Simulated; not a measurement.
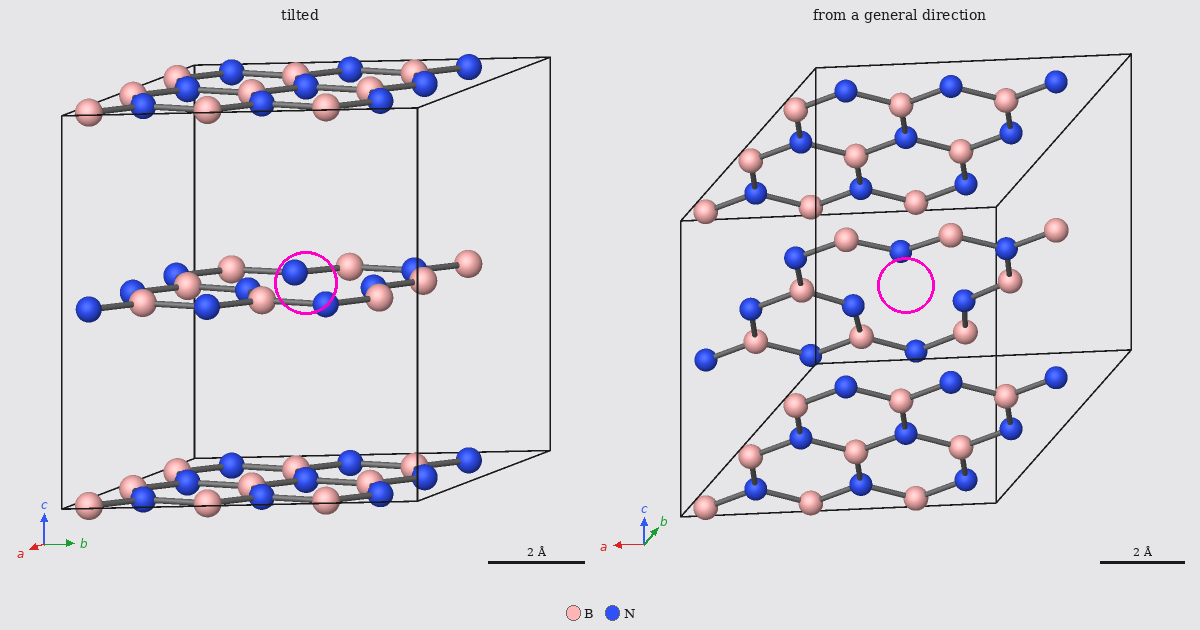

We look at a ball-and-stick model of the crystal slightly off an axis and from a general direction. The supercell is drawn as a box. The host is BN, in a cell of 36 sites, and the cell carries a charge of -1. A ring marks the defect's site.

Describe the defect.

A boron vacancy. Around the empty site lie three N at about 1.5 Å.

Theory: DFT PBE, scalar-relativistic, plane waves, PAW. Numerical settings: a basis cut at 420 eV, k-points on a 2×2×2 grid, Gaussian smearing of 0.01 eV, collinear spins.

Is there a net spin in the supercell?

Yes, a net moment of 0.5 μB per cell in this solution, though bands are partly filled on the k-mesh, so it needn't be a moment of the defect.

The atoms were relaxed in the host's cell with DFT PBE, scalar-relativistic, plane waves, PAW.

Cost: the PBE relaxation behind this (35 atoms in its input) took 2.1 min on 4 threads of Arm Neoverse V1, with a peak memory of 1.6 GiB. The machine was shared, so the time is rough. The program was a development build.
